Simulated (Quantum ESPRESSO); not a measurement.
## BaZn2As2: band-structure run (part 1 of 3)

The run: band-structure run of BaZn2As2 (I4/mmm, 5 atoms in the cell). Method and program: Kohn-Sham DFT of a periodic cell, PBEsol, GBRV 1.5 PBEsol, no spin polarisation (Quantum ESPRESSO 7.5).

The structure derives from a Materials Project entry.

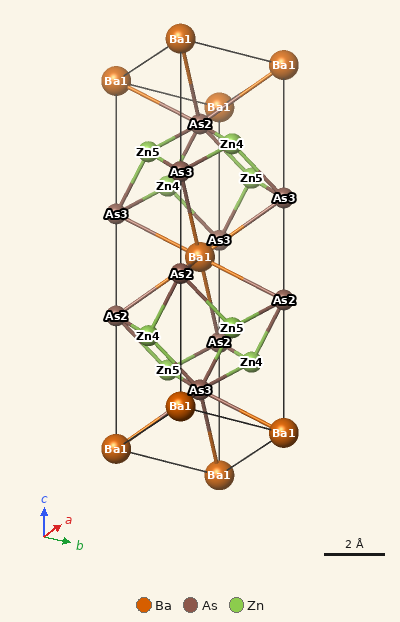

**Figure 1.** The structure (ball-and-stick view of the cell 2 times as large as that of the calculation, set on its symmetry axes, seen at an oblique angle; atoms are numbered from 1 in the order of the input). An atom can appear more than once, as a periodic image.

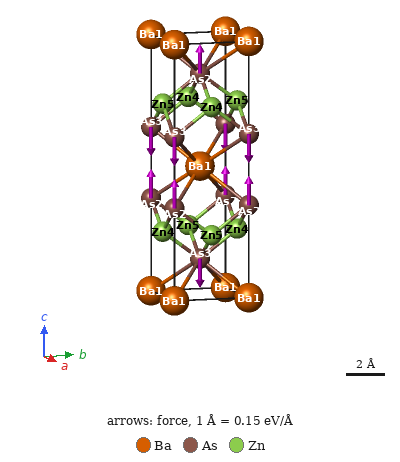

**Figure 2.** Forces on the atoms as pink arrows (ball-and-stick view of the cell 2 times as large as that of the calculation, set on its symmetry axes, seen slightly off an axis; atoms are numbered from 1 in the order of the input). The largest act on As2, As3 (0.23 eV/Å). The geometry is not a stationary point of this energy.

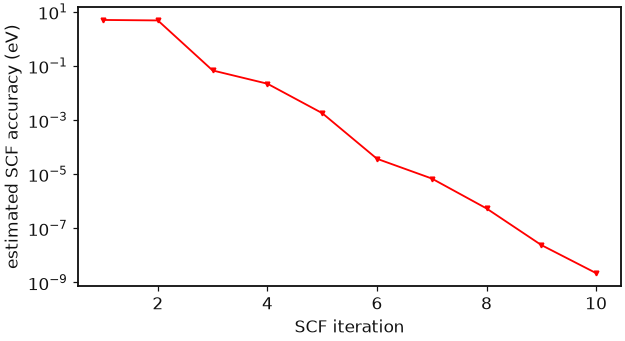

**Figure 3.** Convergence of the self-consistent field: estimated SCF accuracy against the iteration. The field takes 10 iterations in all.

The input that produced these results follows, with the program's output.

## Input
```
&CONTROL
  calculation = 'scf'
  prefix = 'pwscf'
  outdir = './tmp'
  pseudo_dir = './pseudo'
  tprnfor = .true.
  tstress = .true.
  disk_io = 'low'
/
&SYSTEM
  ibrav = 0
  celldm(1) = 8
  nat = 5
  ntyp = 3
  ecutwfc = 56
  ecutrho = 448
  nbnd = 40
  occupations = 'smearing'
  smearing = 'fd'
  degauss = 0.00367493
/
&ELECTRONS
  conv_thr = 1d-09
  electron_maxstep = 120
  mixing_beta = 0.5
/
ATOMIC_SPECIES
Ba   137.3270 ba_pbesol_v1.uspp.F.UPF
As    74.9216 as_pbesol_v1.uspp.F.UPF
Zn    65.3800 zn_pbesol_v1.uspp.F.UPF
CELL_PARAMETERS alat
 -0.4851365993954   0.4851365993954   1.6088592817937
  0.4851365993954  -0.4851365993954   1.6088592817937
  0.4851365993954   0.4851365993954  -1.6088592817937
ATOMIC_POSITIONS crystal
Ba     0.0000000000    0.0000000000    0.0000000000
As     0.3613891200    0.3613891200    0.0000000000
As     0.6386108800    0.6386108800    0.0000000000
Zn     0.2500000000    0.7500000000    0.5000000000
Zn     0.7500000000    0.2500000000    0.5000000000
K_POINTS automatic
9 9 9 0 0 0
```

## File bands.in
```
&CONTROL
  calculation = 'bands'
  prefix = 'pwscf'
  outdir = './tmp'
  pseudo_dir = './pseudo'
  disk_io = 'low'
  verbosity = 'high'
/
&SYSTEM
  ibrav = 0
  celldm(1) = 8
  nat = 5
  ntyp = 3
  ecutwfc = 56
  ecutrho = 448
  nbnd = 40
  occupations = 'smearing'
  smearing = 'fd'
  degauss = 0.00367493
/
&ELECTRONS
  conv_thr = 1d-08
  electron_maxstep = 120
  mixing_beta = 0.5
  diago_full_acc = .true.
  startingwfc = 'random'
/
ATOMIC_SPECIES
Ba   137.3270 ba_pbesol_v1.uspp.F.UPF
As    74.9216 as_pbesol_v1.uspp.F.UPF
Zn    65.3800 zn_pbesol_v1.uspp.F.UPF
CELL_PARAMETERS alat
 -0.4851365993954   0.4851365993954   1.6088592817937
  0.4851365993954  -0.4851365993954   1.6088592817937
  0.4851365993954   0.4851365993954  -1.6088592817937
ATOMIC_POSITIONS crystal
Ba     0.0000000000    0.0000000000    0.0000000000
As     0.3613891200    0.3613891200    0.0000000000
As     0.6386108800    0.6386108800    0.0000000000
Zn     0.2500000000    0.7500000000    0.5000000000
Zn     0.7500000000    0.2500000000    0.5000000000
K_POINTS crystal
60
 0.0000000000  0.0000000000  0.0000000000 1
 0.0000000000  0.0000000000  0.0555555556 1
 0.0000000000  0.0000000000  0.1111111111 1
 0.0000000000  0.0000000000  0.1666666667 1
 0.0000000000  0.0000000000  0.2222222222 1
 0.0000000000  0.0000000000  0.2777777778 1
 0.0000000000  0.0000000000  0.3333333333 1
 0.0000000000  0.0000000000  0.3888888889 1
 0.0000000000  0.0000000000  0.4444444444 1
 0.0000000000  0.0000000000  0.5000000000 1
-0.0454634054  0.0454634054  0.5000000000 1
-0.0833414549  0.0833414549  0.4621219504 1
-0.1212195045  0.1212195045  0.4242439009 1
-0.1590975540  0.1590975540  0.3863658513 1
-0.1969756036  0.1969756036  0.3484878018 1
-0.2348536531  0.2348536531  0.3106097522 1
-0.2727317027  0.2727317027  0.2727317027 1
-0.2337700309  0.2337700309  0.2337700309 1
-0.1948083591  0.1948083591  0.1948083591 1
-0.1558466873  0.1558466873  0.1558466873 1
-0.1168850154  0.1168850154  0.1168850154 1
-0.0779233436  0.0779233436  0.0779233436 1
-0.0389616718  0.0389616718  0.0389616718 1
 0.0000000000  0.0000000000  0.0000000000 1
 0.1250000000  0.1250000000 -0.1250000000 1
 0.2500000000  0.2500000000 -0.2500000000 1
 0.3750000000  0.3750000000 -0.3750000000 1
 0.5000000000  0.5000000000 -0.5000000000 1
 0.4621219504  0.5378780496 -0.4621219504 1
 0.4242439009  0.5757560991 -0.4242439009 1
 0.3863658513  0.6136341487 -0.3863658513 1
 0.3484878018  0.6515121982 -0.3484878018 1
 0.3106097522  0.6893902478 -0.3106097522 1
 0.2727317027  0.7272682973 -0.2727317027 1
 0.1363658513  0.6136341487 -0.1363658513 1
 0.0000000000  0.5000000000  0.0000000000 1
 0.0312500000  0.4687500000  0.0312500000 1
 0.0625000000  0.4375000000  0.0625000000 1
 0.0937500000  0.4062500000  0.0937500000 1
 0.1250000000  0.3750000000  0.1250000000 1
 0.1562500000  0.3437500000  0.1562500000 1
 0.1875000000  0.3125000000  0.1875000000 1
 0.2187500000  0.2812500000  0.2187500000 1
 0.2500000000  0.2500000000  0.2500000000 1
 0.3750000000  0.3750000000  0.1022682973 1
 0.5000000000  0.5000000000 -0.0454634054 1
 0.5000000000  0.5000000000 -0.0867849140 1
 0.5000000000  0.5000000000 -0.1281064226 1
 0.5000000000  0.5000000000 -0.1694279312 1
 0.5000000000  0.5000000000 -0.2107494398 1
 0.5000000000  0.5000000000 -0.2520709484 1
 0.5000000000  0.5000000000 -0.2933924570 1
 0.5000000000  0.5000000000 -0.3347139656 1
 0.5000000000  0.5000000000 -0.3760354742 1
 0.5000000000  0.5000000000 -0.4173569828 1
 0.5000000000  0.5000000000 -0.4586784914 1
 0.5000000000  0.5000000000 -0.5000000000 1
 0.0000000000  0.0000000000  0.5000000000 1
 0.1250000000  0.1250000000  0.3750000000 1
 0.2500000000  0.2500000000  0.2500000000 1
```

Command:
```bash
OMP_NUM_THREADS=1 mpirun -n 2 pw.x -nk 2 -in pw.in > pw.out
OMP_NUM_THREADS=1 mpirun -n 2 pw.x -nk 2 -in bands.in > bands.out
```

## The program's output
```
This program is part of the open-source Quantum ESPRESSO suite
     for quantum simulation of materials; please cite
         "P. Giannozzi et al., J. Phys.:Condens. Matter 21 395502 (2009);
         "P. Giannozzi et al., J. Phys.:Condens. Matter 29 465901 (2017);
         "P. Giannozzi et al., J. Chem. Phys. 152 154105 (2020);
          URL
     in publications or presentations arising from this work. More details at

     Message from routine setup:
     using ibrav=0 with symmetry is DISCOURAGED, use correct ibrav instead

     K-points division:     npool     =       2
     Subspace diagonalization in iterative solution of the eigenvalue problem:
     a serial algorithm will be used

     G-vector sticks info
     --------------------
     sticks:   dense  smooth     PW     G-vecs:    dense   smooth      PW
     Sum        5035    2527    775               124131    44005    7377

     Using Slab Decomposition

     bravais-lattice index     =            0
     lattice parameter (alat)  =       8.0000  a.u.
     unit-cell volume          =     775.4898 (a.u.)^3
     number of atoms/cell      =            5
     number of atomic types    =            3
     number of electrons       =        60.00
     number of Kohn-Sham states=           40
     kinetic-energy cutoff     =      56.0000  Ry
     charge density cutoff     =     448.0000  Ry
     scf convergence threshold =      1.0E-09
     mixing beta               =       0.5000
     number of iterations used =            8  plain     mixing
     Exchange-correlation= SLA  PW   PSX  PSC
                           (   1   4  10   8   0   0   0)

     celldm(1)=   8.000000  celldm(2)=   0.000000  celldm(3)=   0.000000
     celldm(4)=   0.000000  celldm(5)=   0.000000  celldm(6)=   0.000000

     crystal axes: (cart. coord. in units of alat)
               a(1) = (  -0.485137   0.485137   1.608859 )
               a(2) = (   0.485137  -0.485137   1.608859 )
               a(3) = (   0.485137   0.485137  -1.608859 )

     reciprocal axes: (cart. coord. in units 2 pi/alat)
               b(1) = (  0.000000  1.030638  0.310779 )
               b(2) = (  1.030638  0.000000  0.310779 )
               b(3) = (  1.030638  1.030638  0.000000 )

     PseudoPot. # 1 for Ba read from file:
     ba_pbesol_v1.uspp.F.UPF
     Pseudo is Ultrasoft + core correction, Zval = 10.0
     Generated by new atomic code, or converted to UPF format
     Using radial grid of  907 points,  7 beta functions with:
                l(1) =   0
                l(2) =   0
                l(3) =   1
                l(4) =   1
                l(5) =   2
                l(6) =   2
                l(7) =   3
     Q(r) pseudized with  6 coefficients,  rinner =    1.700   1.700   1.700
                                                       1.700   1.700   1.700
                                                       1.700

     PseudoPot. # 2 for As read from file:
     as_pbesol_v1.uspp.F.UPF
     Pseudo is Ultrasoft + core correction, Zval =  5.0
     Generated by new atomic code, or converted to UPF format
     Using radial grid of  875 points,  6 beta functions with:
                l(1) =   0
                l(2) =   0
                l(3) =   1
                l(4) =   1
                l(5) =   2
                l(6) =   2
     Q(r) pseudized with  8 coefficients,  rinner =    1.300   1.300   1.300
                                                       1.300   1.300

     PseudoPot. # 3 for Zn read from file:
     zn_pbesol_v1.uspp.F.UPF
     Pseudo is Ultrasoft, Zval = 20.0
     Generated by new atomic code, or converted to UPF format
     Using radial grid of  943 points,  6 beta functions with:
                l(1) =   0
                l(2) =   0
                l(3) =   1
                l(4) =   1
                l(5) =   2
                l(6) =   2
     Q(r) pseudized with  8 coefficients,  rinner =    1.100   1.100   1.100
                                                       1.100   1.100

     atomic species   valence    mass     pseudopotential
     Ba               10.00   137.32700     Ba( 1.00)
     As                5.00    74.92160     As( 1.00)
     Zn               20.00    65.38000     Zn( 1.00)

     16 Sym. Ops., with inversion, found

   Cartesian axes

     site n.     atom                  positions (alat units)
         1        Ba     tau(   1) = (   0.0000000   0.0000000   0.0000000  )
         2        As     tau(   2) = (   0.0000000  -0.0000000   1.1628485  )
         3        As     tau(   3) = (   0.0000000  -0.0000000   2.0548701  )
         4        Zn     tau(   4) = (   0.4851366   0.0000000   0.8044296  )
         5        Zn     tau(   5) = (   0.0000000   0.4851366   0.8044296  )

     number of k points=    75  Fermi-Dirac smearing, width (Ry)=  0.0037
                       cart. coord. in units 2pi/alat
        k(    1) = (   0.0000000   0.0000000   0.0000000), wk =   0.0027435
        k(    2) = (   0.1145153   0.1145153   0.0000000), wk =   0.0109739
        k(    3) = (   0.2290306   0.2290306   0.0000000), wk =   0.0109739
        k(    4) = (   0.3435459   0.3435459   0.0000000), wk =   0.0109739
        k(    5) = (   0.4580611   0.4580611   0.0000000), wk =   0.0109739
        k(    6) = (   0.1145153   0.0000000   0.0345310), wk =   0.0219479
        k(    7) = (   0.2290306   0.1145153   0.0345310), wk =   0.0438957
        k(    8) = (   0.3435459   0.2290306   0.0345310), wk =   0.0438957
        k(    9) = (   0.4580611   0.3435459   0.0345310), wk =   0.0438957
        k(   10) = (   0.5725764   0.4580611   0.0345310), wk =   0.0219479
        k(   11) = (   0.2290306   0.0000000   0.0690620), wk =   0.0219479
        k(   12) = (   0.3435459   0.1145153   0.0690620), wk =   0.0438957
        k(   13) = (   0.4580611   0.2290306   0.0690620), wk =   0.0438957
        k(   14) = (   0.5725764   0.3435459   0.0690620), wk =   0.0438957
        k(   15) = (   0.1145153  -0.1145153   0.0690620), wk =   0.0219479
        k(   16) = (   0.3435459   0.0000000   0.1035931), wk =   0.0219479
        k(   17) = (   0.4580611   0.1145153   0.1035931), wk =   0.0438957
        k(   18) = (   0.5725764   0.2290306   0.1035931), wk =   0.0438957
        k(   19) = (   0.6870917   0.3435459   0.1035931), wk =   0.0219479
        k(   20) = (   0.1145153  -0.2290306   0.1035931), wk =   0.0438957
        k(   21) = (   0.4580611   0.0000000   0.1381241), wk =   0.0219479
        k(   22) = (   0.5725764   0.1145153   0.1381241), wk =   0.0438957
        k(   23) = (   0.6870917   0.2290306   0.1381241), wk =   0.0438957
        k(   24) = (   0.1145153  -0.3435459   0.1381241), wk =   0.0438957
        k(   25) = (   0.2290306  -0.2290306   0.1381241), wk =   0.0219479
        k(   26) = (   0.2290306   0.2290306   0.0690620), wk =   0.0219479
        k(   27) = (   0.3435459   0.3435459   0.0690620), wk =   0.0219479
        k(   28) = (   0.4580611   0.4580611   0.0690620), wk =   0.0219479
        k(   29) = (  -0.0000000  -0.0000000   0.0690620), wk =   0.0054870
        k(   30) = (   0.3435459   0.2290306   0.1035931), wk =   0.0438957
        k(   31) = (   0.4580611   0.3435459   0.1035931), wk =   0.0438957
        k(   32) = (   0.5725764   0.4580611   0.1035931), wk =   0.0219479
        k(   33) = (   0.0000000  -0.1145153   0.1035931), wk =   0.0219479
        k(   34) = (   0.4580611   0.2290306   0.1381241), wk =   0.0438957
        k(   35) = (   0.5725764   0.3435459   0.1381241), wk =   0.0438957
        k(   36) = (  -0.0000000  -0.2290306   0.1381241), wk =   0.0219479
        k(   37) = (   0.1145153  -0.1145153   0.1381241), wk =   0.0219479
        k(   38) = (   0.6870917   0.3435459   0.1726551), wk =   0.0219479
        k(   39) = (   0.0000000  -0.3435459   0.1726551), wk =   0.0219479
        k(   40) = (   0.1145153  -0.2290306   0.1726551), wk =   0.0438957
        k(   41) = (  -0.0000000   0.5725764  -0.1035931), wk =   0.0219479
        k(   42) = (  -0.9161223  -0.3435459  -0.1035931), wk =   0.0438957
        k(   43) = (  -0.8016070  -0.2290306  -0.1035931), wk =   0.0219479
        k(   44) = (  -0.0000000   0.4580611  -0.0690620), wk =   0.0219479
        k(   45) = (   0.1145153   0.5725764  -0.0690620), wk =   0.0438957
        k(   46) = (  -0.8016070  -0.3435459  -0.0690620), wk =   0.0438957
        k(   47) = (  -0.0000000   0.3435459  -0.0345310), wk =   0.0219479
        k(   48) = (   0.1145153   0.4580611  -0.0345310), wk =   0.0438957
        k(   49) = (   0.2290306   0.5725764  -0.0345310), wk =   0.0438957
        k(   50) = (  -0.6870917  -0.3435459  -0.0345310), wk =   0.0219479
        k(   51) = (  -0.0000000   0.2290306  -0.0000000), wk =   0.0109739
        k(   52) = (   0.1145153   0.3435459  -0.0000000), wk =   0.0219479
        k(   53) = (   0.2290306   0.4580611  -0.0000000), wk =   0.0219479
        k(   54) = (   0.3435459   0.5725764  -0.0000000), wk =   0.0219479
        k(   55) = (   0.4580611   0.4580611   0.1381241), wk =   0.0219479
        k(   56) = (   0.0000000   0.0000000   0.1381241), wk =   0.0054870
        k(   57) = (  -0.0000000  -0.1145153   0.1726551), wk =   0.0219479
        k(   58) = (   0.0000000  -0.2290306   0.2071861), wk =   0.0219479
        k(   59) = (   0.1145153  -0.1145153   0.2071861), wk =   0.0219479
        k(   60) = (  -0.0000000   0.6870917  -0.0690620), wk =   0.0219479
        k(   61) = (  -0.9161223  -0.2290306  -0.0690620), wk =   0.0438957
        k(   62) = (  -0.0000000   0.5725764  -0.0345310), wk =   0.0219479
        k(   63) = (   0.1145153   0.6870917  -0.0345310), wk =   0.0438957
        k(   64) = (  -0.8016070  -0.2290306  -0.0345310), wk =   0.0219479
        k(   65) = (  -0.0000000   0.4580611   0.0000000), wk =   0.0109739
        k(   66) = (   0.1145153   0.5725764   0.0000000), wk =   0.0219479
        k(   67) = (   0.2290306   0.6870917   0.0000000), wk =   0.0219479
        k(   68) = (  -0.0000000  -0.0000000   0.2071861), wk =   0.0054870
        k(   69) = (   0.0000000  -0.1145153   0.2417172), wk =   0.0219479
        k(   70) = (  -0.0000000   0.8016070  -0.0345310), wk =   0.0219479
        k(   71) = (  -0.9161223  -0.1145153  -0.0345310), wk =   0.0219479
        k(   72) = (  -0.0000000   0.6870917  -0.0000000), wk =   0.0109739
        k(   73) = (   0.1145153   0.8016070  -0.0000000), wk =   0.0219479
        k(   74) = (   0.0000000   0.0000000   0.2762482), wk =   0.0054870
        k(   75) = (  -0.0000000   0.9161223   0.0000000), wk =   0.0109739

     Dense  grid:   124131 G-vectors     FFT dimensions: (  96,  96,  96)

     Smooth grid:    44005 G-vectors     FFT dimensions: (  72,  72,  72)

     Initial potential from superposition of free atoms

     starting charge      59.9855, renormalised to      60.0000

     negative rho (up, down):  9.642E-02 0.000E+00
     Starting wfcs are   47 randomized atomic wfcs

     Self-consistent Calculation

     iteration #  1     ecut=    56.00 Ry     beta= 0.50
     Davidson diagonalization with overlap
     ethr =  1.00E-02,  avg # of iterations =  4.5

     Threshold (ethr) on eigenvalues was too large:
     Diagonalizing with lowered threshold

     Davidson diagonalization with overlap
     ethr =  6.26E-04,  avg # of iterations =  2.0

     negative rho (up, down):  9.213E-02 0.000E+00

     total energy              =   -1072.70451909 Ry
     estimated scf accuracy    <       0.36837218 Ry

     iteration #  2     ecut=    56.00 Ry     beta= 0.50
     Davidson diagonalization with overlap
     ethr =  6.14E-04,  avg # of iterations =  3.2

     negative rho (up, down):  9.129E-02 0.000E+00

     total energy              =   -1072.80143622 Ry
     estimated scf accuracy    <       0.34976277 Ry

     iteration #  3     ecut=    56.00 Ry     beta= 0.50
     Davidson diagonalization with overlap
     ethr =  5.83E-04,  avg # of iterations =  2.0

     negative rho (up, down):  8.971E-02 0.000E+00

     total energy              =   -1072.85990205 Ry
     estimated scf accuracy    <       0.00502302 Ry

     iteration #  4     ecut=    56.00 Ry     beta= 0.50
     Davidson diagonalization with overlap
     c_bands:  1 eigenvalues not converged
     c_bands:  1 eigenvalues not converged
     c_bands:  1 eigenvalues not converged
     ethr =  8.37E-06,  avg # of iterations = 10.6

     negative rho (up, down):  8.867E-02 0.000E+00

     total energy              =   -1072.86129277 Ry
     estimated scf accuracy    <       0.00159488 Ry

     iteration #  5     ecut=    56.00 Ry     beta= 0.50
     Davidson diagonalization with overlap
     ethr =  2.66E-06,  avg # of iterations =  3.3

     negative rho (up, down):  8.807E-02 0.000E+00

     total energy              =   -1072.86146619 Ry
     estimated scf accuracy    <       0.00013473 Ry
```

Time and hardware: a run of the PBEsol band structure behind this (5 atoms in its input) needed 14 min of wall time on 2 MPI ranks of Arm Neoverse V2. The host was shared, so the time is rough.
